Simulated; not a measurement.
**A series of single points on PtS₂**

System: PtS₂ (3 atoms in the cell).
Method: DFT PBE, scalar-relativistic, plane waves, PAW, no spin polarisation.

The 5 runs differ only in the geometry, by a strain of the cell at fixed fractional positions. Against run 3, the strain is εxx = η and εyy = η. The structure derives from an entry of the Crystallography Open Database.

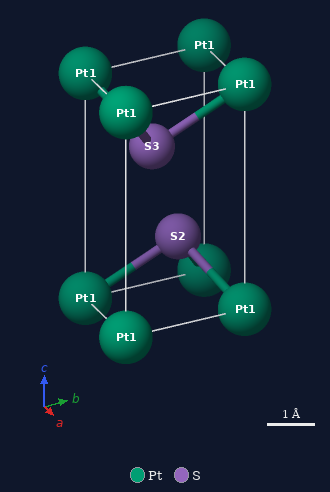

Figure 1. The structure of run 3 (ball-and-stick view of the cell of the calculation, seen slightly off an axis; atoms are numbered from 1 in the order of the input). An atom can appear more than once, as a periodic image.

## Input of run 3
```yaml
crystal:
  lattice:
    - [3.5431994758, 0.0, 0.0]
    - [-1.7715997379, 3.0685007567, 0.0]
    - [0.0, 0.0, 4.963218]
  atoms:
    - { symbol: Pt, position: [0.0, 0.0, 0.0] }
    - { symbol: S, position: [0.3333333333, 0.6666666667, 0.25] }
    - { symbol: S, position: [0.6666666667, 0.3333333333, 0.75] }
basis:
  ecutwfc: 420
kpoints:
  mp_grid: { grid: [12, 12, 8] }
hamiltonian:
  xc: pbe
scf:
  occupations: { method: gaussian, width: 0.05 }
output:
  forces: true
  stress: true
  eigenvalues: true
```

Command:
```bash
dft run input.yaml --threads 1 --pin off --max-ram 2560MiB --backend cpu --events-out ev --progress --plain --runs-dir out
```

Run 4 differs from it as follows:
```diff
-    - [3.5431994758, 0.0, 0.0]
-    - [-1.7715997379, 3.0685007567, 0.0]
+    - [3.5963474679, 0.0, 0.0]
+    - [-1.798173734, 3.1145282681, 0.0]
```

## Results, with one run withheld

| run | strain parameter η (%) | free energy per atom, from the lowest run given (meV) | pressure (GPa) | gap on the mesh (eV) |
| --- | --- | --- | --- | --- |
| 1 | −3.0000 | 77.07 | 16.13 | 0.67 |
| 2 | −1.5000 | 27.08 | 9.62 | 0.60 |
| 3 | 0.0000 | 0.00 | 4.06 | 0.51 |
| 4 | 1.5000 | ? | ? | ? |
| 5 | 3.0000 | 4.12 | −4.62 | 0.32 |

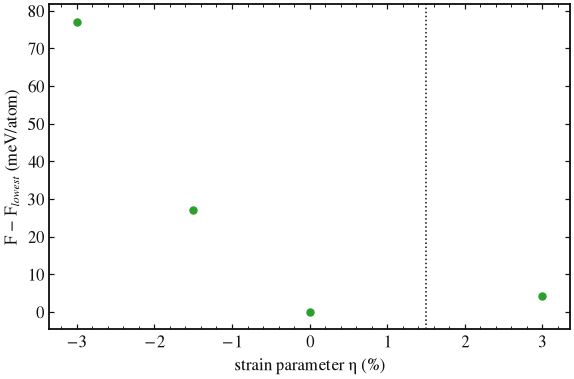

Figure 2. Free energy per atom of the runs given; the dotted line marks run 4.

Fit the runs given and predict run 4.

A quadratic polynomial in the coordinate, fitted to the 4 runs given, misses them by at most 0.76 meV per atom. With x = η + 0.3750, it reads F = 4.6073 − 15.518 x + 4.5633 x² (meV per atom). At run 4 it gives −8.45 meV per atom, and the run itself gives −6.84. The fit has its minimum at η = 1.3253 %. The fit misses that run by 1.61 meV per atom. The gap on the mesh goes, without turning, from 0.67 eV in run 1 to 0.32 eV in run 5; run 4 has 0.42 eV. These are gaps of this functional on this mesh, which can miss the band edges; they aren't the measured gap.

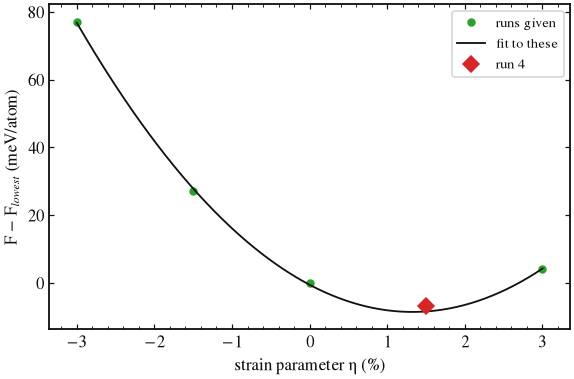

Figure 3. The fit and the withheld run.

## Output, shortened to warnings, some set-up lines, iterations and results (run 4)
```
Basis set: ecut = 420 eV, 1061 PW (Γ), exchange–correlation on 50×50×72 points (8 copies of the dense FFT grid, shifted against one another)
Symmetry: 12 space group operations
k-points: 131 of 1152
Initial density: superposition of atomic densities (neutral atoms: chi_scale 0, normalization atom), corrected by the library's trained network
[...]
SCF iter   1: F=—  HF=-14328.172212 eV  |F-HF|=—  |Δ(HF+E_count)|=         —  Δρ=3.09e-3  dr2=2.80e-3  ethr=1.77e-3  ⟨swp⟩=5.1  Hψ=12126  notcnv=0
SCF iter   2: F=—  HF=-14328.172956 eV  |F-HF|=—  |Δ(HF+E_count)|=   7.44e-4  Δρ=1.48e-3  dr2=8.47e-4  ethr=9.32e-6  ⟨swp⟩=2.9  Hψ=5669  notcnv=0
SCF iter   3: F=—  HF=-14328.173164 eV  |F-HF|=—  |Δ(HF+E_count)|=   2.08e-4  Δρ=6.38e-4  dr2=1.68e-4  ethr=2.82e-6  ⟨swp⟩=2.6  Hψ=3874  notcnv=0
SCF iter   4: F=—  HF=-14328.173199 eV  |F-HF|=—  |Δ(HF+E_count)|=   3.42e-5  Δρ=1.18e-4  dr2=6.36e-6  ethr=5.59e-7  ⟨swp⟩=2.2  Hψ=3751  notcnv=0
SCF iter   5: F=—  HF=-14328.173300 eV  |F-HF|=—  |Δ(HF+E_count)|=   1.02e-4  Δρ=2.95e-5  dr2=7.70e-7  ethr=2.12e-8  ⟨swp⟩=2.0  Hψ=3797  notcnv=0
SCF iter   6: F=-14328.173301 eV  HF=-14328.173301 eV  |F-HF|=2.23e-8  |Δ(HF+E_count)|=   5.66e-7  Δρ=9.32e-6  dr2=6.55e-8  ethr=3.33e-10  ⟨swp⟩=6.0  Hψ=11557  notcnv=0
SCF 1 converged in 6 iterations: F = -14328.173301 eV  dr2 = 6.55e-8
SCF converged after 6 iterations
Free energy (F): -14328.173301 eV
Harris-Foulkes:  -14328.173301 eV  (|F-HF|=2.23e-8)
Internal energy: -14328.173301 eV  (E = F + TS)
E sigma→0 (E₀):  -14328.173301 eV
Fermi energy:    11.125927 eV
--- Per-component energies (eV) ---
  E_band       = -319.640996
  E_kinetic    = 848.171009
  E_local      = -2980.526999  (includes V_loc(G=0)·N_el)
  E_nonlocal   = 255.421452
  E_hartree    = 1165.821963
  E_xc         = -455.256216
  E_vxc        = -476.795361  (∫ρ·V_xc dr)
  E_paw        = -10653.772087  (= ΣΔE_a)
  E_vpaw       = -297.543565  (= ΣTr[D̂ρ^β])
  E_aug_tail   = 0.000195  (compensation charges beyond the density's cutoff)
  E_ewald      = -2508.032618
  E_smearing   = -0.000000  (= −TS)
  E_closure    = -0.000000  (closes the sum)
  Σ components = -14328.173301   (vs F -14328.173301, Δ=0.00e0)
--- Forces (eV/Å), atoms counted from 1 ---
  atom   1  Pt     0.00000000     0.00000000     0.00000000
  atom   2  S     -0.00000000     0.00000000    -0.42186606
  atom   3  S      0.00000000    -0.00000000     0.42186606
  max |Σ_I F_I| component: 6.94e-18 eV/Å
--- Stress (GPa, compression-positive) ---
       -0.715510       0.000000      -0.000000
        0.000000      -0.715510      -0.000000
       -0.000000      -0.000000      -0.516734
  P = ⅓ Tr σ = -0.6493 GPa (-6.493 kbar)
```

Notes: Spin–orbit coupling is left out, which matters for Pt.

Cost: 5 timed runs behind this (PBE single point; inputs of 3 atoms) needed 4.6 to 6.4 s of wall time each (median 5.3 s), on one thread of virtual AMD Turin (Zen 5). The hosts were shared, so the times are rough. The program was a development build.
